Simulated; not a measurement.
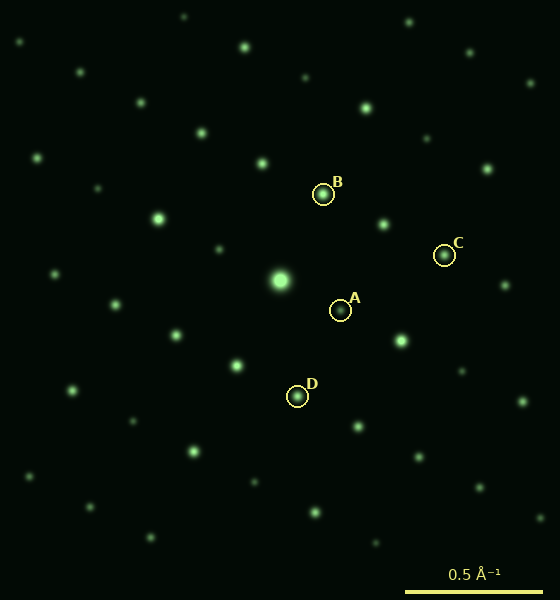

Kinematic zone-axis pattern, calculated for 300 keV electrons with B = 0.8 Å². The zone axis points towards the electron source and the pattern is seen from the source side.

The sample is TiPbO₃, space group Pm-3m (No. 221), a = 4.017 Å. Structure: the geometry relaxed (final pressure about -10 GPa) with DFT, PAW plane waves, r2scan.

Spot A is indexed 0 0 -1 and spot B -1 1 0.

Give hkl for C, D.

C = 2A + B = -1 1 -2 (d = 1.640 Å). D = A − B = 1 -1 -1 (d = 2.319 Å).

Find the zone axis.

The cross product of A and B is parallel to [110]; every spot obeys hu + kv + lw = 0.

What are the spacings of A and B and the angle between them?

d(A) = 4.017 Å, d(B) = 2.840 Å, and the angle is 90.0°.

Cost: the run behind this (10 atoms in its input) took 32 s on 2 threads of Intel Xeon 6975P-C (Granite Rapids), with a peak memory of 1.1 GiB. The host was shared, so the time is rough. The program was a development build.
